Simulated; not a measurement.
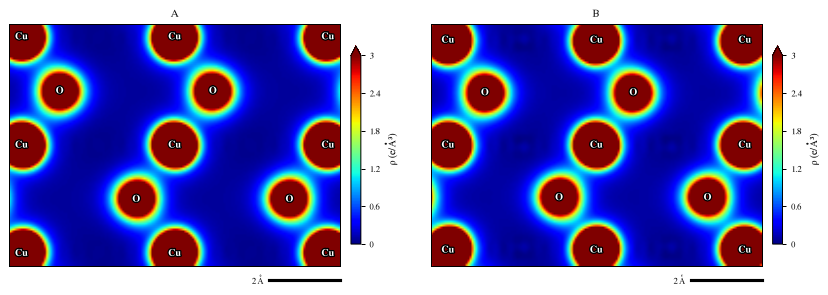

Cu2O. The valence electron density of two cells that differ in size, on the (011̄) plane of each (indices in the axes of the calculation cell), at one length scale and on one colour scale; one has 12.0 and the other 13.2 Å³ an atom.

Computed with an electronic-structure code, DFT PBE, scalar-relativistic, plane waves, PAW.

In a PAW calculation such maps are meaningful between the atoms, not at the nuclei.

The larger cell:

```
Cu O
1.0
     4.29824    0.00000    0.00000
     0.00000    4.29824    0.00000
     0.00000    0.00000    4.29824
Cu O
4 2
Direct
  0.25000 0.25000 0.25000
  0.25000 0.75000 0.75000
  0.75000 0.75000 0.25000
  0.75000 0.25000 0.75000
  0.00000 0.00000 0.00000
  0.50000 0.50000 0.50000
```

The smaller cell: a = 4.165 Å, b = 4.165 Å, c = 4.165 Å, α = 90.00°, β = 90.00°, γ = 90.00°.

Which is the denser cell? Describe the effect of the change.

Panel B is the smaller cell, by 9 % in volume. From the larger cell to the smaller, the shortest Cu–O contact goes from 1.86 to 1.80 Å, and the density at its midpoint from 0.79 to 0.92 e/Å³; the pressure goes from 0.0 to 13 GPa; the Kohn–Sham gap goes from 0.48 eV to 0.70 eV.

Timing: of two timed runs behind this (PBE single point; inputs of 6 atoms), the shorter took 2.7 s of wall time and the longer 35 s, on 2 threads of AMD EPYC 9R14 (Zen 4) or Arm Neoverse V2. The hosts were shared with other jobs. The program was a development build.
